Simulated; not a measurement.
# Run report: Zn12In4Ga4O23, single-point calculation (part 1 of 3)

The run: single-point calculation of Zn12In4Ga4O23 (defect cell, 43 atoms in the cell). Method and program: DFT PBE, scalar-relativistic, plane waves, PAW, spin-polarised.

The structure derives from a Materials Project entry. Figures and captions count atoms from 1; the log counts them from 0 in places.

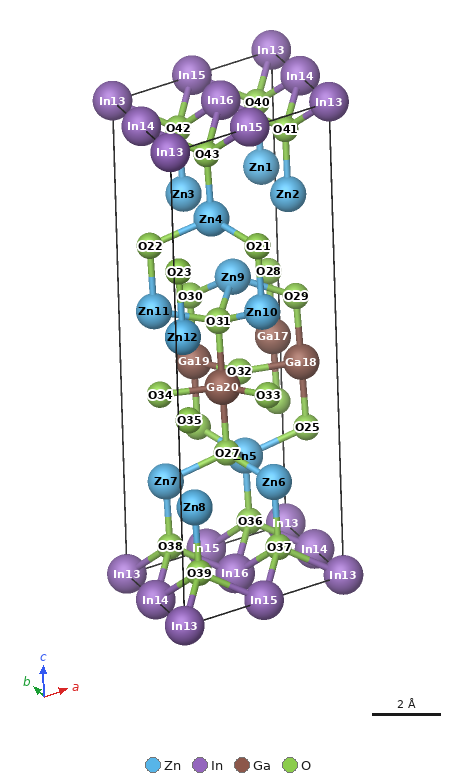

The input geometry (ball-and-stick view of the cell of the calculation, seen slightly off an axis; atoms are numbered from 1 in the order of the input). An atom can appear more than once, as a periodic image.

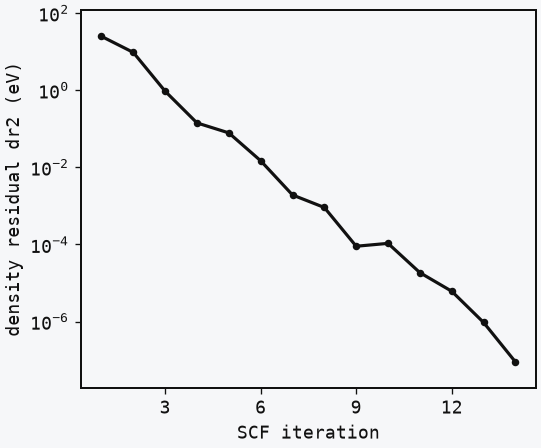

Convergence of the self-consistent field: density residual dr2 against the SCF iteration. The residual falls almost steadily, with no more than small rises.

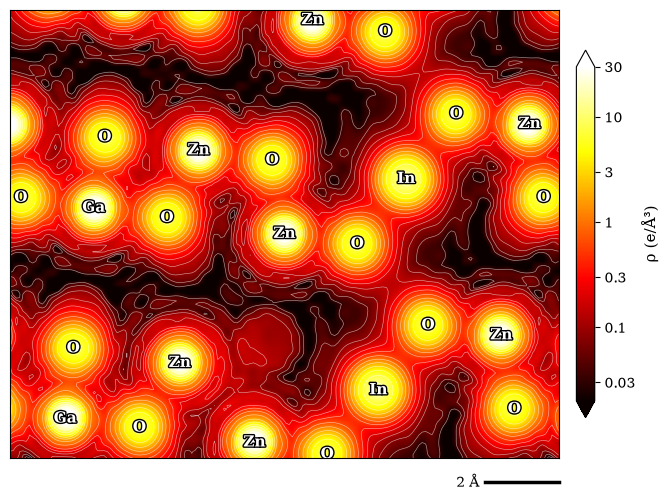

Valence electron density on the (11̄0) plane of the calculation cell. Atoms in the plane: Zn, In, Ga and O. Ga–O (1.94 Å): ρ is about 0.64 e/Å³ halfway. Zn–O (1.99 Å): the density is about 0.5 e/Å³ at the midpoint. In–O (2.21 Å): ρ is about 0.47 e/Å³ halfway. Ga–O (2.00 Å): the density is about 0.56 e/Å³ at the midpoint. Zn–O (2.03 Å): ρ is about 0.48 e/Å³ halfway. The density dies away to nearly zero in the voids. The fields are those of the smooth PAW valence density.

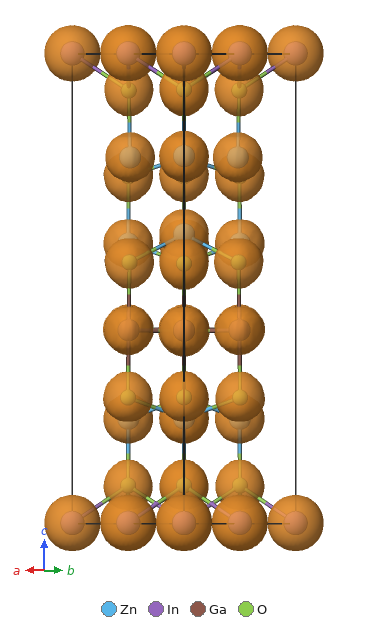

Isosurface of the valence electron density at 1 e/Å³ (orange), seen along [110]. Sticks mark near contacts. The outline is the calculation cell. At this value the density breaks into separate islands; it holds about 70 % of the electrons treated as valence (semicore included). It is pinched off along the Ga–O (1.91 Å), Zn–O (1.99 Å), In–O (2.21 Å) and Ga–O (2.00 Å) contacts. On the grid the lowest density along these lines, outside the cores, is 0.65 e/Å³ (Ga–O, 1.91 Å), 0.49 e/Å³ (Zn–O, 1.99 Å), 0.47 e/Å³ (In–O, 2.21 Å) and 0.55 e/Å³ (Ga–O, 2.00 Å).

The input and output of the run follow.

Input:
```yaml
crystal:
  lattice:
    - [-3.336978, -5.779815, 1.0e-06]
    - [3.336978, -5.779815, 1.0e-06]
    - [0.0, -1.926605, 14.041519]
  atoms:
    - { symbol: Zn, position: [0.8694048753, 0.8696689885, 0.7827416537] }
    - { symbol: Zn, position: [0.858984368, 0.3755982368, 0.7800526684], spin: 0.2 }
    - { symbol: Zn, position: [0.3759832895, 0.8580794645, 0.7799272654], spin: 0.2 }
    - { symbol: Zn, position: [0.3755067948, 0.3756992908, 0.7801458733], spin: 0.2 }
    - { symbol: Zn, position: [0.629200661, 0.6293726913, 0.224249823] }
    - { symbol: Zn, position: [0.628689087, 0.1296710689, 0.223369459] }
    - { symbol: Zn, position: [0.1294816925, 0.6288541627, 0.2233942518] }
    - { symbol: Zn, position: [0.1296448194, 0.1298105385, 0.2229516497] }
    - { symbol: Zn, position: [0.5637031366, 0.5641083415, 0.616470341], spin: 0.2 }
    - { symbol: Zn, position: [0.5668736484, 0.0674277185, 0.5964695657] }
    - { symbol: Zn, position: [0.067239645, 0.5671147915, 0.5964436075] }
    - { symbol: Zn, position: [0.0672048355, 0.0673546596, 0.5964799336] }
    - { symbol: In, position: [0.9996810852, 0.9996677509, 0.0013911825] }
    - { symbol: In, position: [0.9994487993, 0.4998498826, 0.0016818995] }
    - { symbol: In, position: [0.4997876968, 0.9994878409, 0.0016295101] }
    - { symbol: In, position: [0.4994054285, 0.4994382252, 0.0034809371] }
    - { symbol: Ga, position: [0.9313167975, 0.9315233443, 0.4113195553] }
    - { symbol: Ga, position: [0.9290299475, 0.4323529328, 0.4121343298] }
    - { symbol: Ga, position: [0.4321700375, 0.9292506685, 0.4121152143] }
    - { symbol: Ga, position: [0.4322772741, 0.432441223, 0.4120970851] }
    - { symbol: O, position: [0.5418418174, 0.0441309203, 0.7398990228] }
    - { symbol: O, position: [0.0440136482, 0.5420875841, 0.7398718093] }
    - { symbol: O, position: [0.0440687117, 0.0440588893, 0.7399149759] }
    - { symbol: O, position: [0.9551719605, 0.9553508851, 0.2691128782] }
    - { symbol: O, position: [0.9563433086, 0.4542913016, 0.2685495127] }
    - { symbol: O, position: [0.454117428, 0.9565352582, 0.2685487051] }
    - { symbol: O, position: [0.4545168832, 0.4546975633, 0.2686777548] }
    - { symbol: O, position: [0.907513415, 0.9077175926, 0.5538734125] }
    - { symbol: O, position: [0.8997213691, 0.4109891547, 0.5564167095] }
    - { symbol: O, position: [0.4107740544, 0.8999773263, 0.5563687226] }
    - { symbol: O, position: [0.410845347, 0.411045422, 0.5563335304] }
    - { symbol: O, position: [0.598463826, 0.5986323703, 0.4088063937] }
    - { symbol: O, position: [0.5961168012, 0.0984623173, 0.4135372826] }
    - { symbol: O, position: [0.0982645223, 0.5962718889, 0.4135510939] }
    - { symbol: O, position: [0.0983206785, 0.0985434594, 0.4136939149] }
    - { symbol: O, position: [0.6531107639, 0.6531750786, 0.0815393546] }
    - { symbol: O, position: [0.6534095291, 0.1527949149, 0.0812010316] }
    - { symbol: O, position: [0.1527321083, 0.6534601247, 0.0812293902] }
    - { symbol: O, position: [0.1531492355, 0.1531453009, 0.0800366328] }
    - { symbol: O, position: [0.8457432458, 0.8457698195, 0.9247112572] }
    - { symbol: O, position: [0.8427995659, 0.348017174, 0.9223849525] }
    - { symbol: O, position: [0.3480129388, 0.8427390776, 0.9223471744] }
    - { symbol: O, position: [0.3477854837, 0.3478689393, 0.9224852497] }
magnetization:
  spin_polarized: true
basis:
  ecutwfc: 420
  fft_grid_basis: typed
kpoints:
  mp_grid: { grid: [2, 2, 1] }
hamiltonian:
  xc: pbe
  pseudopotentials: { kind: paw }
scf:
  occupations: { method: gaussian, width: 0.05 }
output:
  forces: true
  stress: false
  eigenvalues: true
  bader: true
  write_density: true
  volumetric_format: npy
  populations: true
```

Launched with:
```bash
dft run input.yaml --threads 4 --pin off --max-ram 10240MiB --backend cpu --events-out ev --progress --plain --runs-dir out
```

Output:
```
Engine: dft, x86_64-unknown-linux-gnu
Pseudopotentials: kind: paw
Pseudopotential: Zn, paw, valence charge 12, recommended cutoff 420 eV (normal), Zn.paw
Pseudopotential: In, paw, valence charge 13, recommended cutoff 420 eV (normal), In.paw
Pseudopotential: Ga, paw, valence charge 13, recommended cutoff 420 eV (normal), Ga.paw
Pseudopotential: O, paw, valence charge 6, recommended cutoff 420 eV (normal), O.paw
Functional definition: PBE
  parameter kappa = 0.804
  parameter beta = 0.06672455060314922
  exchange = pbe_x(kappa = kappa, mu = beta*pi^2/3)
  correlation = pbe_c(beta = beta)
Crystal: 43 atoms, lattice volume = 541.641 Å³
Basis set: ecut = 420 eV, 10587 PW (Γ), exchange–correlation on 90×90×192 points (8 copies of the dense FFT grid, shifted against one another)
Bands: 237, of which v1, the nominal top of the filled ones, is band 193 counted from 1 (192 counted from 0)
Symmetry: 1 space group operations
Space group: P1 (ITA 1), of the structure as read, at distance tolerance 8.2e-5 Å
Magnetic group: BNS 1.1 (UNI 1), of the structure as read, at distance tolerance 8.2e-5 Å
k-points: 4
Non-local potential: Zn, projectors of the file, l = 0: 2, l = 1: 2, l = 2: 3, l = 3: 1
Non-local potential: In, projectors of the file, l = 0: 2, l = 1: 2, l = 2: 2, l = 3: 2
Non-local potential: Ga, projectors of the file, l = 0: 2, l = 1: 2, l = 2: 3, l = 3: 1
Non-local potential: O, projectors of the file, l = 0: 2, l = 1: 2, l = 2: 1
PAW form: soft (Blöchl's): semilocal exchange-correlation on the pseudo side does not see the compensation charge
PAW one-centre angular grid: Zn, 590 points (default); XC on 64 Gauss nodes
PAW one-centre angular grid: In, 590 points (default); XC on 64 Gauss nodes
PAW one-centre angular grid: Ga, 590 points (default); XC on 64 Gauss nodes
PAW one-centre angular grid: O, 110 points (default); XC on 64 Gauss nodes
Initial density: superposition of atomic densities (chi_scale 0.1, normalization cell, long waves 86 % of neutral atoms (reshape's long-wave potential 1.86 eV rms, cloud 2.08 Å wide))
Starting moments: Σ|m| = 0.8 μB on 4 of 43 sites
Initial wavefunctions: pseudopotential atomic-orbital guess
Functional: x = pbe(κ = 0.804, μ = 0.2195149727645171), c = pbe(β = 0.06672455060314922)
SCF iter   1: F=—  HF=-90418.689564 eV  |F-HF|=—  |Δ(HF+E_count)|=         —  Δρ=4.96e-2 (↑4.34e-2 ↓4.96e-2)  dr2=2.52e1  dr2_m=3.13e-1  M=0.000 μB ∫|m|=0.047 μB  β_m=0.30  ethr=3.10e-3  ⟨swp⟩=6.0  Hψ=6832  notcnv=0  defer=6
preconditioner: auto → Resta (q_TF=auto, 2.579 Å⁻¹)  ε∞=5.3  [insulator: Δε(μ)=1.394 eV  Ē_g=15.201 eV  σ=0.050 eV  W_gap=1.00  n_scr=156 (ndim 8)  ℏωp=31.3 eV  f_vac=0.002  D(μ)=0.00/eV (n_scr^D=0)  ε∞_Penn≈5.3]
spin=Collinear: Resta preconditioning applied to the charge; magnetization (m = ρ↑ − ρ↓) channel mixes plain (no charge-response kernel on spin).
SCF iter   2: F=—  HF=-90413.165049 eV  |F-HF|=—  |Δ(HF+E_count)|=    5.52e0  Δρ=2.94e-2 (↑2.58e-2 ↓2.94e-2)  dr2=9.66e0  dr2_m=1.55e-1  M=0.000 μB ∫|m|=0.036 μB  β_m=0.30  ethr=3.10e-3  ⟨swp⟩=2.0  Hψ=3266  notcnv=0  defer=304
SCF iter   3: F=—  HF=-90410.363933 eV  |F-HF|=—  |Δ(HF+E_count)|=    2.80e0  Δρ=8.41e-3 (↑8.41e-3 ↓8.13e-3)  dr2=9.51e-1  dr2_m=7.69e-2  M=0.000 μB ∫|m|=0.028 μB  β_m=0.30  ethr=2.50e-3  ⟨swp⟩=2.2  Hψ=3102  notcnv=0  defer=304
SCF iter   4: F=—  HF=-90410.017147 eV  |F-HF|=—  |Δ(HF+E_count)|=   3.47e-1  Δρ=4.32e-3 (↑4.32e-3 ↓3.81e-3)  dr2=1.43e-1  dr2_m=3.88e-2  M=0.000 μB ∫|m|=0.021 μB  β_m=0.30  ethr=2.46e-4  ⟨swp⟩=2.0  Hψ=3502  notcnv=0  defer=304
SCF iter   5: F=—  HF=-90410.109323 eV  |F-HF|=—  |Δ(HF+E_count)|=   9.22e-2  Δρ=3.96e-3 (↑3.96e-3 ↓2.68e-3)  dr2=7.87e-2  dr2_m=1.95e-2  M=0.000 μB ∫|m|=0.015 μB  β_m=0.30  ethr=3.70e-5  ⟨swp⟩=2.2  Hψ=2654  notcnv=0  defer=304
SCF iter   6: F=—  HF=-90410.137165 eV  |F-HF|=—  |Δ(HF+E_count)|=   2.78e-2  Δρ=1.99e-3 (↑1.99e-3 ↓1.52e-3)  dr2=1.49e-2  dr2_m=9.85e-3  M=0.000 μB ∫|m|=0.011 μB  β_m=0.30  ethr=2.04e-5  ⟨swp⟩=2.0  Hψ=2824  notcnv=0  defer=304
SCF iter   7: F=—  HF=-90410.130219 eV  |F-HF|=—  |Δ(HF+E_count)|=   6.95e-3  Δρ=1.08e-3 (↑1.07e-3 ↓1.08e-3)  dr2=1.93e-3  dr2_m=4.97e-3  M=0.000 μB ∫|m|=0.009 μB  β_m=0.30  ethr=3.86e-6  ⟨swp⟩=2.4  Hψ=3121  notcnv=0  defer=304
Mixer restart at iter 7: flushing history
spin-set hold released at iteration 7 (site moments contracting): the magnetisation degrees of freedom join the quasi-Newton model from the next iteration; the mixer history was flushed
SCF iter   8: F=—  HF=-90410.132049 eV  |F-HF|=—  |Δ(HF+E_count)|=   1.83e-3  Δρ=7.99e-4 (↑7.26e-4 ↓7.99e-4)  dr2=9.13e-4  dr2_m=2.51e-3  M=0.000 μB ∫|m|=0.007 μB  β_m=0.65  ethr=4.99e-7  ⟨swp⟩=2.8  Hψ=3035  notcnv=0  defer=304
SCF iter   9: F=—  HF=-90410.135408 eV  |F-HF|=—  |Δ(HF+E_count)|=   3.36e-3  Δρ=6.32e-5 (↑5.73e-5 ↓6.32e-5)  dr2=9.01e-5  dr2_m=1.36e-6  M=0.000 μB ∫|m|=0.001 μB  β_m=0.68  ethr=2.37e-7  ⟨swp⟩=2.0  Hψ=3136  notcnv=0  defer=304
SCF iter  10: F=—  HF=-90410.135425 eV  |F-HF|=—  |Δ(HF+E_count)|=   1.73e-5  Δρ=8.21e-5 (↑8.21e-5 ↓7.72e-5)  dr2=1.07e-4  dr2_m=2.84e-7  M=0.000 μB ∫|m|=0.000 μB  β_m=0.66  ethr=2.34e-8  ⟨swp⟩=2.0  Hψ=3580  notcnv=0  defer=304
SCF iter  11: F=—  HF=-90410.135432 eV  |F-HF|=—  |Δ(HF+E_count)|=   7.02e-6  Δρ=2.71e-5 (↑2.71e-5 ↓2.54e-5)  dr2=1.86e-5  dr2_m=4.25e-8  M=0.000 μB ∫|m|=0.000 μB  β_m=0.79  ethr=2.34e-8  ⟨swp⟩=2.0  Hψ=2632  notcnv=0  defer=304
SCF iter  12: F=—  HF=-90410.135758 eV  |F-HF|=—  |Δ(HF+E_count)|=   3.25e-4  Δρ=1.76e-5 (↑1.71e-5 ↓1.76e-5)  dr2=6.12e-6  dr2_m=2.39e-9  M=0.000 μB ∫|m|=0.000 μB  β_m=0.77  ethr=4.81e-9  ⟨swp⟩=2.0  Hψ=3136  notcnv=0  defer=304
SCF iter  13: F=—  HF=-90410.135761 eV  |F-HF|=—  |Δ(HF+E_count)|=   3.12e-6  Δρ=6.68e-6 (↑6.68e-6 ↓6.58e-6)  dr2=9.49e-7  dr2_m=1.09e-10  M=0.000 μB ∫|m|=0.000 μB  β_m=0.77  ethr=1.59e-9  ⟨swp⟩=2.0  Hψ=3136  notcnv=0  defer=304
SCF iter  14: F=-90410.135761 eV  HF=-90410.135761 eV  |F-HF|=2.21e-8  |Δ(HF+E_count)|=   6.56e-7  Δρ=2.19e-6 (↑2.19e-6 ↓2.12e-6)  dr2=8.99e-8  dr2_m=1.54e-10  M=0.000 μB ∫|m|=0.000 μB  ethr=2.59e-11  ⟨swp⟩=9.2  Hψ=10710  notcnv=0
SCF 1 converged in 14 iterations: F = -90410.135761 eV  dr2 = 8.99e-8
  greatest PAW one-centre occupation: 0.998 electrons in one spin orbital (limit 2), on the Ga atom at site 16 (counted from 0), in its partial waves of l = 2
WARN: the starting moments were not kept: the SCF closed with an absolute magnetisation of 8.6e-6 μB, where they sum to 0.8 μB in size (4 sites). That is at most 0.1 of that sum. Measured as dr2_m measures the in/out step, that magnetisation stands 5.1e-12 eV from none, at or under the dr2_threshold of 1.0e-7 eV: it is no larger than a step whose dr2_m would equal this threshold. The system may hold no moment; this SCF shows only that its start led to no more than that. To try another start: raise the starting moments (crystal.atoms[].spin, magnetization.per_species, magnetization.initial_magnetization, or on a non-collinear deck that types none of these the spinor_matrix: blocks that start its atoms; where the total moment is fixed, keep their sum and leave initial_magnetization as it is; typed ones take the place of any that the run laid by itself, positive ones on a crystal's lanthanoids without a Hubbard term where scf.initial_density.shell_occupations: [] is typed) or, if the notice of its spin-set hold's release reads "site moments contracting" or "site moments show no strong build", lengthen the hold (scf.mixing.spin_hold: { on: { confirm: 4 } }). Each may lead to a state that holds a moment. A second SCF, from the converged charge density, with the starting moments and any scf.initial_density.shell_occupations laid on it anew, would have followed, and was not run: the deck does not ask for one (magnetization.retry_lost_moments is false, the default). To let it run, set magnetization.retry_lost_moments: true and run the deck again, where that key's refused combinations let it; where memory then withholds it, that run's warning says so.
SCF converged after 14 iterations
Magnetization: 0.0000 μB (193.0000 up, 193.0000 down)
Absolute magnetization: 0.0000 μB (∫|ρ↑−ρ↓|, with the PAW one-centre terms)
Spin contamination: 0.0000 ħ² per cell (⟨S²⟩ above its minimum at these occupations)
Per-site moments (μB) at R_I (Å): [(-2.1749821470750156e-8, 0.8223061555549009), (-1.8408829874636525e-7, 0.8246024559835962), (-1.8444216818439336e-7, 0.8251569835330215), (-1.8357772269900433e-7, 0.8246741160862391), (-1.0532002446962415e-9, 0.8265971616086423), (-1.8428532082555756e-10, 0.8234611551945149), (-5.431392365184493e-10, 0.8234397252905913), (-1.2971026557645268e-9, 0.8277840755504201), (-1.9091326176227441e-7, 0.8513164354500229), (-1.3369485652193356e-8, 0.8307659057164869), (-1.34429851740616e-8, 0.8307586547875321), (-1.3702364117005033e-8, 0.8308004448991861), (-2.9524639354220462e-8, 0.9105404846773226), (-2.8650216245063004e-8, 0.9107303627758669), (-2.925025820890644e-8, 0.910674066502502), (-3.329083711441463e-8, 0.9141048022693917), (-3.386923295500665e-10, 0.7983766448258593), (-5.597201440831255e-9, 0.7896849134638857), (-5.575227462054125e-9, 0.7897989759840813), (-5.3708337306255305e-9, 0.7900609126825341), (6.284119061992161e-7, 0.8307659057164869), (6.269534852536357e-7, 0.8307586547875321), (6.327771253182532e-7, 0.8308004448991861), (9.675357141823268e-9, 0.8236793280067433), (3.6708651403520915e-9, 0.8317009298653332), (2.3037024259236007e-9, 0.8315943029836385), (1.0942208635133414e-9, 0.8307403933742955), (-3.3774022645428107e-9, 0.8256899954248538), (3.090489342356677e-7, 0.8357959429682001), (3.015636260051143e-7, 0.83562764100922), (3.0800723527462607e-7, 0.8355295343747517), (-2.0728876564562067e-9, 0.7896849134638857), (-5.644913493366936e-9, 0.7955133313890972), (1.6538028738322198e-9, 0.7954978006894209), (-3.397431307072627e-11, 0.7953281078173317), (3.597769544723225e-8, 0.8265971616086423), (3.8167416245950754e-8, 0.8234611551945149), (3.7742652632740425e-8, 0.8234397252905913), (5.6318155173680613e-8, 0.8277840755504201), (2.68287063311473e-9, 0.8223061555549009), (2.959750431788741e-7, 0.8246024559835962), (2.959888008550469e-7, 0.8251569835330215), (2.9459574166734546e-7, 0.8246741160862391)]
Free energy (F): -90410.135761 eV
Harris-Foulkes:  -90410.135761 eV  (|F-HF|=2.21e-8)
Internal energy: -90410.135761 eV  (E = F + TS)
E sigma→0 (E₀):  -90410.135761 eV
Fermi energy:    8.423714 eV
--- Per-component energies (eV) ---
  E_band       = 67.218762
  E_kinetic    = 7018.496404
  E_local      = -41128.898878  (includes V_loc(G=0)·N_el)
  E_nonlocal   = 11749.939155
  E_hartree    = 17215.321267
  E_xc         = -4445.808835
  E_vxc        = -3376.762075  (∫ρ·V_xc dr)
  E_paw        = -50255.981914  (= ΣΔE_a)
  E_vpaw       = -8626.216244  (= ΣTr[D̂ρ^β])
  E_aug_tail   = 0.050494  (compensation charges beyond the density's cutoff)
  E_ewald      = -30563.253454
  E_smearing   = -0.000000  (= −TS)
  E_closure    = 0.000000  (closes the sum)
  Σ components = -90410.135761   (vs F -90410.135761, Δ=0.00e0)
```

The run behind this (43 atoms in its input) took 4.7 min of wall time on 4 threads of Intel Xeon Platinum 8259CL (Skylake/Cascade Lake), with a peak memory of 2.8 GiB. The host was shared, and the program was a development build.
